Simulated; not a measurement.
```
CELL_PARAMETERS angstrom
4.83133 0.00000 0.00000
0.00000 4.83133 0.00000
0.00000 0.00000 6.60742
ATOMIC_POSITIONS crystal
Si 0.18165 0.18165 0.00000
Si 0.31835 0.68165 0.75000
Si 0.68165 0.31835 0.25000
Si 0.81835 0.81835 0.50000
O 0.63999 0.73136 0.69654
O 0.36001 0.26864 0.19654
O 0.73136 0.63999 0.30346
O 0.23136 0.86001 0.94654
O 0.26864 0.36001 0.80346
O 0.13999 0.76864 0.55346
O 0.86001 0.23136 0.05346
O 0.76864 0.13999 0.44654
```

Space group P4₃2₁2; a cell that goes back to a database of computed crystals (as listed there, or changed since), not necessarily the ambient phase; computed pressure about 2 GPa in this cell.

Method: DFT r2SCAN, scalar-relativistic, plane waves, PAW.

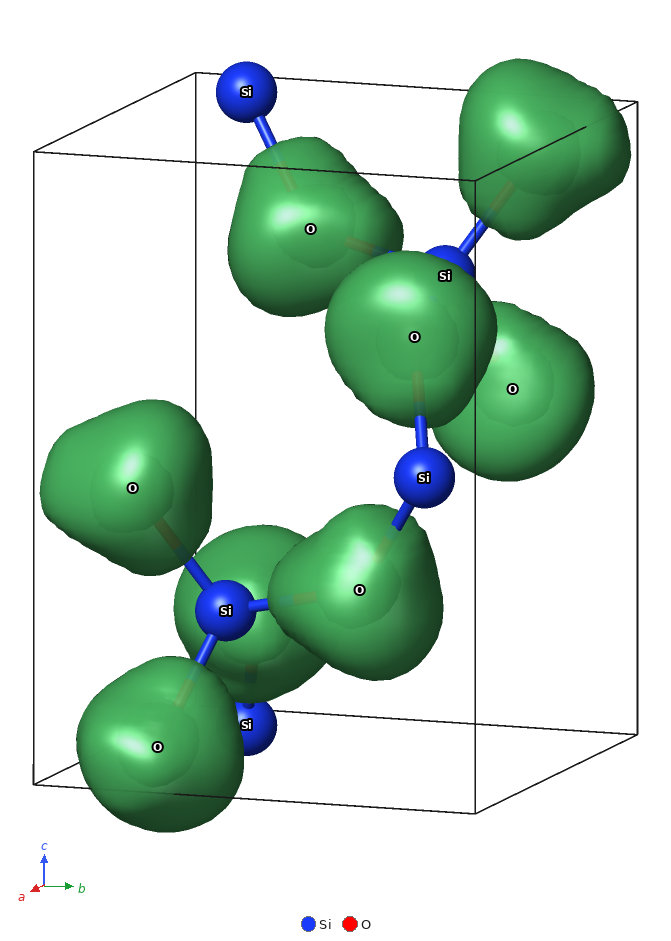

SiO₂. Isosurface of the electron localisation function at 0.75 (green), seen slightly off an axis. Core shells and regions of very low density are left out. Sticks mark near contacts.

> Describe the localisation domains.

At this value the surface marks out eight regions on O in which the atom's valence shell and bonds are merged, counted in one cell of 12 atoms. Any copies at cell faces, edges or corners count once. Profiles from the grid: Si–O (1.61 Å): the ELF peaks at about 0.85 between the atoms (a short, strongly polar bond).

> Metal or insulator at this level of theory?

It is gapped, with a Kohn–Sham gap of 6.6 eV on the k-point mesh (the band edges may lie off the mesh, which would make the gap smaller).

The run behind this (12 atoms in its input) took 70 s on 2 threads of Intel Xeon 6975P-C (Granite Rapids), with a peak memory of 0.9 GiB. Launch command: `dft run input.yaml --threads 2 --pin off --max-ram 5120MiB --backend cpu --events-out ev --progress --plain --runs-dir out`. The host was shared with other jobs. The program was a development build.
